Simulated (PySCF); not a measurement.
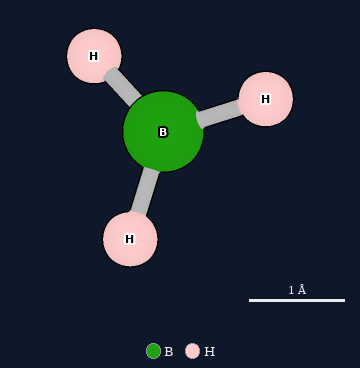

Figure 1. The structure (ball-and-stick view of the molecule without its box, seen at a tilt). Bond lengths as drawn: B–H 1.19 Å.

BH3: charges calculation

BH3 (4 atoms in the cell), computed with Kohn-Sham DFT of a periodic cell in Gaussian orbitals, PBE, 6-31g* (all-electron), no spin polarisation (PySCF 2.14.0).

**The input**
```python
import json
import numpy as np
from pyscf.pbc import gto, scf, dft, df

cell = gto.Cell()
cell.basis = '6-31g*'
cell.fromfile('BH3.xyz')
cell.exp_to_discard = 0
cell.precision = 1e-08
cell.max_memory = 2520  # MB
cell.verbose = 4
cell.build()

res = {}
kpts = cell.make_kpts([1, 1, 1])
mf = dft.KRKS(cell, kpts, xc='pbe')
mf = mf.density_fit()
mf.with_df._cderi_to_save = 'cderi.h5'
mf.with_df.build(j_only=False)
mf.conv_tol = 1e-07
mf.max_cycle = 60

mf.kernel()
res.update(converged=bool(mf.converged), e_tot=mf.e_tot, nelec=cell.nelectron, nao=cell.nao, mesh=list(map(int, cell.mesh)), a=cell.lattice_vectors().tolist(), coords=cell.atom_coords().tolist(),
           mo_energy=[np.real(x).tolist() for x in mf.mo_energy], mo_occ=[np.real(x).tolist() for x in mf.mo_occ])
res.update(kpts=cell.get_scaled_kpts(kpts).tolist())
res['parts'] = {k: float(np.real(v)) for k, v in mf.scf_summary.items() if np.isscalar(v)}
json.dump(res, open('results.json', 'w'))
if not mf.converged:
    raise SystemExit('SCF not converged')

print('levels (eV)')
for i, kp in enumerate(res['kpts'][:40]):
    print('k %7.4f %7.4f %7.4f  ' % tuple(kp), ' '.join('%.3f' % (x * 27.211386) for x in res['mo_energy'][i][:9]))

# Mulliken populations
dm, s = np.asarray(mf.make_rdm1()), np.asarray(mf.get_ovlp())
sites = cell.aoslice_by_atom()[:, 2:]
tot = np.einsum('kij,kji->i', dm, s).real / len(kpts)
res['mulliken'] = [cell.atom_charge(i) - tot[a0:a1].sum() for i, (a0, a1) in enumerate(sites)]
print('Mulliken charges', np.round(res['mulliken'], 5))
res['meta_lowdin'] = mf.mulliken_meta()[1].tolist()

# density on a uniform mesh
grids = dft.gen_grid.UniformGrids(cell)
grids.mesh = [57, 57, 57]
grids.build()
ni = dft.numint.KNumInt()
rho = [ni.get_rho(cell, x, grids, kpts) for x in [dm]]
np.save('rho.npy', np.reshape(rho, (-1, *grids.mesh)))
res['done'] = True
json.dump(res, open('results.json', 'w'))
```

**File BH3.xyz**
```
4
Lattice="11.0000000000 0.0000000000 0.0000000000 0.0000000000 11.0000000000 0.0000000000 0.0000000000 0.0000000000 11.0000000000" Properties=species:S:1:pos:R:3 pbc="T T T"
B      5.3680000000      5.7193500100      5.5579499800
H      6.3362999700      6.1161500400      6.1318500100
H      5.0778999700      4.5626499600      5.6060500100
H      4.6896999600      6.4793500200      4.9361500100
```

Hardware: 2 threads of Intel Xeon @ 2.70GHz, 189 GiB of memory available, shared host.

Launch command:
```bash
OMP_NUM_THREADS=2 python -u run.py > log
```

**Output**
```
Discarded 0 diffused primitive functions, 0 contracted functions

******** <class 'pyscf.pbc.df.df.GDF'> ********
auxbasis = None
exp_to_discard = 0
len(kpts) = 1
Default auxbasis cc-pvdz-jkfit is used for H 6-31g*
Default auxbasis cc-pvdz-jkfit is used for B 6-31g*
Drop 0 primitive fitting functions
make aux basis, num shells = 51, num cGTOs = 139
auxcell.rcut 17.28938656081145

******** <class 'pyscf.pbc.df.rsdf_builder._RSGDFBuilder'> ********
mesh = [33 33 33] (35937 PWs)
ke_cutoff = 11.694633124688826
omega = 0.42211753726214163
exclude_d_aux = True
exclude_dd_block = True
j2c_eig_always = False
has_long_range = True

******** <class 'pyscf.pbc.dft.krks.KRKS'> ********
method = KRKS
initial guess = minao
damping factor = 0
level_shift factor = 0
DIIS = <class 'pyscf.scf.diis.CDIIS'>
diis_start_cycle = 1
diis_space = 8
diis_damp = 0
SCF conv_tol = 1e-07
SCF conv_tol_grad = None
SCF max_cycles = 60
direct_scf = True
direct_scf_tol = 1e-13

******** PBC SCF flags ********
N kpts = 1
Exchange divergence treatment (exxdiv) = ewald
    madelung (= occupied orbital energy shift) = 0.13649392424926365
    Total energy shift due to Ewald probe charge = -1/2 * Nelec*madelung = -0.545975696997
DF object = <pyscf.pbc.df.df.GDF object>
XC functionals = pbe
small_rho_cutoff = 0
radial grids:
    Treutler-Ahlrichs [JCP 102, 346 (1995); DOI:10.1063/1.469408] (M4) radial grids

becke partition: Becke, JCP 88, 2547 (1988); DOI:10.1063/1.454033
pruning grids: <function nwchem_prune>
grids dens level: 3
symmetrized grids: False
atomic radii adjust function: <function treutler_atomic_radii_adjust>
Set gradient conv threshold to 0.000316228

******** <class 'pyscf.pbc.df.rsdf_builder._RSNucBuilder'> ********
mesh = [39 39 39] (59319 PWs)
ke_cutoff = 16.491259992236976
omega = 0.5109509378179604
exclude_d_aux = False
exclude_dd_block = True
j2c_eig_always = False
has_long_range = True
tot grids = 43416
cell vol = 8982.03321  sum(weights) = 9202.13996
nelec by numeric integration = 7.9921051598658766
init E= -26.3081670679556
  HOMO = -0.369446965307  LUMO = -0.142425197597  gap/eV = 6.17758
nelec by numeric integration = 8.00000018466049
cycle= 1 E= -26.534123648978  delta_E= -0.226  |g|= 0.127  |ddm|= 1.41
  HOMO = -0.272560170765  LUMO = -0.0681804791355  gap/eV = 5.56145
nelec by numeric integration = 8.000000253090283
cycle= 2 E= -26.5382336610758  delta_E= -0.00411  |g|= 0.0904  |ddm|= 0.269
  HOMO = -0.299181017446  LUMO = -0.0951279834748  gap/eV = 5.55257
nelec by numeric integration = 8.000000241951822
cycle= 3 E= -26.5413646725087  delta_E= -0.00313  |g|= 0.014  |ddm|= 0.119
  HOMO = -0.300366422515  LUMO = -0.0940551248747  gap/eV = 5.61402
nelec by numeric integration = 8.000000238649879
cycle= 4 E= -26.5414319740694  delta_E= -6.73e-05  |g|= 0.000314  |ddm|= 0.0157
  HOMO = -0.300359803771  LUMO = -0.0940756389538  gap/eV = 5.61328
nelec by numeric integration = 8.00000023864602
cycle= 5 E= -26.5414320057473  delta_E= -3.17e-08  |g|= 8.44e-06  |ddm|= 0.000275
  HOMO = -0.300361069995  LUMO = -0.0940781642494  gap/eV = 5.61324
```

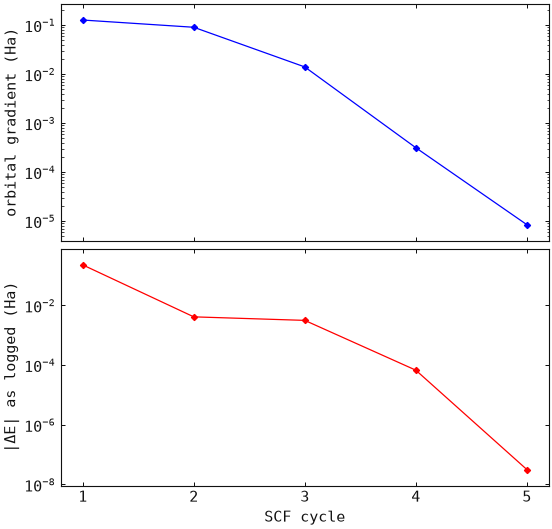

Figure 2. Convergence of the self-consistent field: orbital gradient and size of the energy change against the SCF cycle. The residual falls at every step.

```
nelec by numeric integration = 8.00000023864576
Extra cycle  E= -26.5414320057534  delta_E= -6.1e-12  |g|= 6.85e-06  |ddm|= 1.5e-05
converged SCF energy = -26.5414320057534
levels (eV)
k  0.0000  0.0000  0.0000   -177.280 -12.316 -8.173 -8.173 -2.560 3.978 4.334 4.335 9.824
Mulliken charges [-0.06557  0.0218   0.02194  0.02183]
 ** Mulliken pop on meta-lowdin orthogonal AOs **
 ** Mulliken pop  **
pop of  0 B 1s            1.99969
pop of  0 B 2s            0.99348
pop of  0 B 3s            0.00501
pop of  0 B 2px           0.71136
pop of  0 B 2py           0.99510
pop of  0 B 2pz           0.34488
pop of  0 B 3px           0.00853
pop of  0 B 3py           0.01193
pop of  0 B 3pz           0.00413
pop of  0 B 3dxy          0.00157
pop of  0 B 3dyz          0.00082
pop of  0 B 3dz^2         0.00051
pop of  0 B 3dxz          0.00132
pop of  0 B 3dx2-y2       0.00163
pop of  1 H 1s            0.96873
pop of  1 H 2s            0.00464
pop of  2 H 1s            0.96867
pop of  2 H 2s            0.00465
pop of  3 H 1s            0.96872
pop of  3 H 2s            0.00465
 ** Mulliken atomic charges  **
charge of    0B =     -0.07994
charge of    1H =      0.02663
charge of    2H =      0.02668
charge of    3H =      0.02663
```

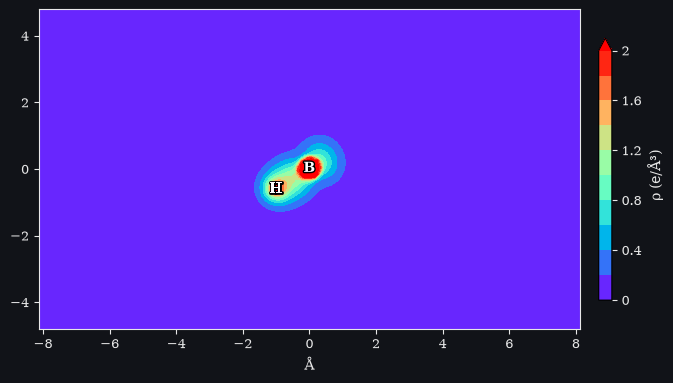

Figure 3. Electron density on the (110) plane of the calculation cell, a cut from vacuum to vacuum. B–H (1.19 Å): ρ is about 1.2 e/Å³ halfway. The density dies away to nearly zero in the vacuum. The calculation treats all electrons.

**Key numbers**

- outcome: converged
- electrons in bands: 8
- free energy: −722.2292 eV
- total energy: −722.2292 eV
- Fermi energy of the self-consistent step: −8.173 eV
- gap on the k-point mesh: 5.61 eV
- wall time: 3.8 s (CPU time 5.8 s)
- peak memory: 0.53 GiB
